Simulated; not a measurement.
ScZn12

```
CELL_PARAMETERS angstrom
8.32815 0.00000 0.00000
0.00000 8.32815 0.00000
0.00000 0.00000 4.89092
ATOMIC_POSITIONS crystal
Zn 0.25000 0.25000 0.25000
Zn 0.75000 0.75000 0.75000
Zn 0.75000 0.25000 0.25000
Zn 0.25000 0.75000 0.75000
Zn 0.25000 0.25000 0.75000
Zn 0.75000 0.75000 0.25000
Zn 0.25000 0.75000 0.25000
Zn 0.75000 0.25000 0.75000
Sc 0.00000 0.00000 0.00000
Sc 0.50000 0.50000 0.50000
Zn 0.35141 0.00000 0.00000
Zn 0.85141 0.50000 0.50000
Zn 0.00000 0.35141 0.00000
Zn 0.50000 0.85141 0.50000
Zn 0.64859 0.00000 0.00000
Zn 0.14859 0.50000 0.50000
Zn 0.00000 0.64859 0.00000
Zn 0.50000 0.14859 0.50000
Zn 0.28724 0.50000 0.00000
Zn 0.78724 0.00000 0.50000
Zn 0.50000 0.28724 0.00000
Zn 0.00000 0.78724 0.50000
Zn 0.21276 0.00000 0.50000
Zn 0.71276 0.50000 0.00000
Zn 0.00000 0.21276 0.50000
Zn 0.50000 0.71276 0.00000
```

Space group I4/mmm; computed pressure about 20 GPa in this cell; computed without spin polarisation.

Level of theory: DFT, PAW plane waves, PBE.

Q: What will maps of the valence pseudo-density and electron localisation function show?

A: Sc–Zn (2.93 Å): ρ is about 0.17 e/Å³ halfway; the ELF is about 0.25 at the midpoint; no shared electron pair shows on this line.
Zn–Zn (2.47 Å): ρ at the midpoint is about 0.31 e/Å³; the ELF is about 0.35 at the midpoint.
Zn–Zn (2.56 Å): ρ is about 0.28 e/Å³ halfway; the ELF is about 0.30 at the midpoint (no shared electron pair shows on this line).
Bader's partition of the density gives Zn −0.16 to −0.06 and Sc +1.40 e.

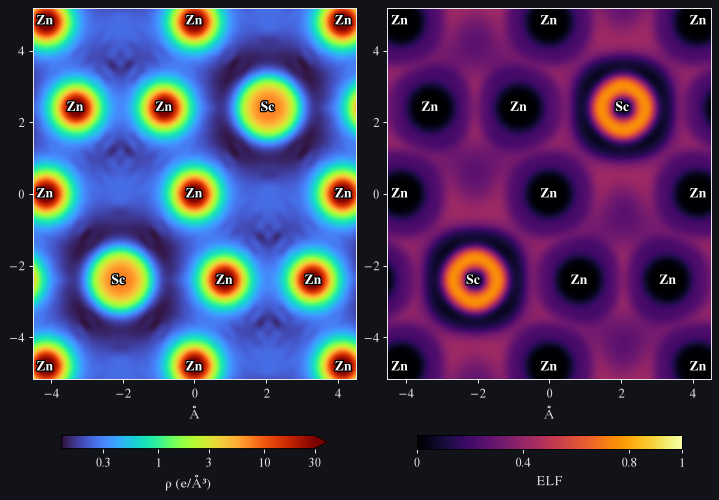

Computed valence pseudo-density and electron localisation function on the (011) plane of the conventional cell, in this order. 

Run time: the run behind this (13 atoms in its input) needed 2.5 min on 2 threads of Arm Neoverse V1, with a peak memory of 0.7 GiB. Launch command: `dft run input.yaml --threads 2 --pin off --max-ram 2560MiB --backend cpu --events-out ev --progress --plain --runs-dir out`. The host was shared, so the time is rough. The program was a development build.
